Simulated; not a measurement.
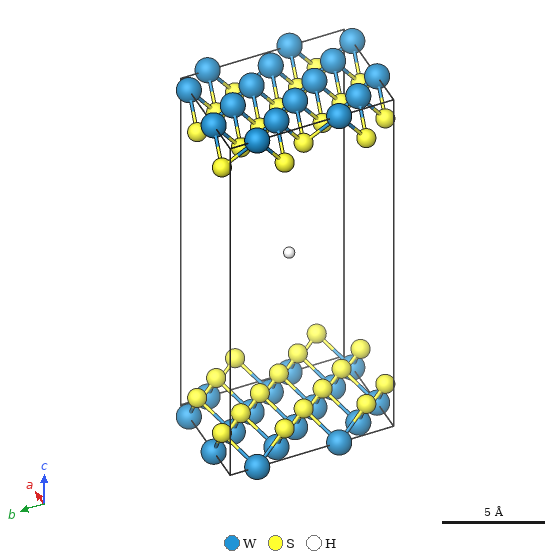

Structure drawing (ball-and-stick), viewed from a general direction. The supercell is drawn as a box. The host is WS2, in a cell of 36 sites, and the cell carries a charge of -1.

Name the defect and give its surroundings.

An interstitial hydrogen atom. It has no bonds drawn to it. Some metal-metal contacts may not be counted.

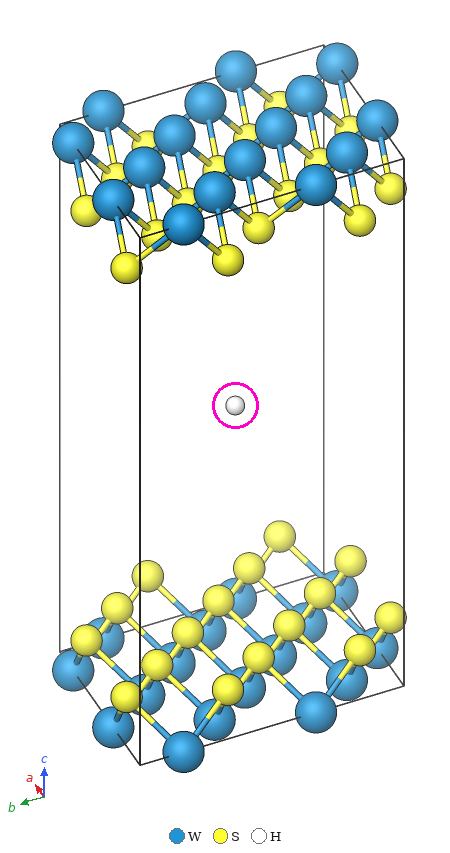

The same cell with a ring at the defect's site.

The atoms were relaxed in the host's cell with the program, DFT PBE+D3(BJ), scalar-relativistic, plane waves, PAW.

The PBE+D3(BJ) relaxation behind this (37 atoms in its input) took 4 min of wall time on 4 threads of AMD EPYC 9R45 (Zen 5), with a peak memory of 6.9 GiB. The machine was shared, so the time is rough. The program was a development build.
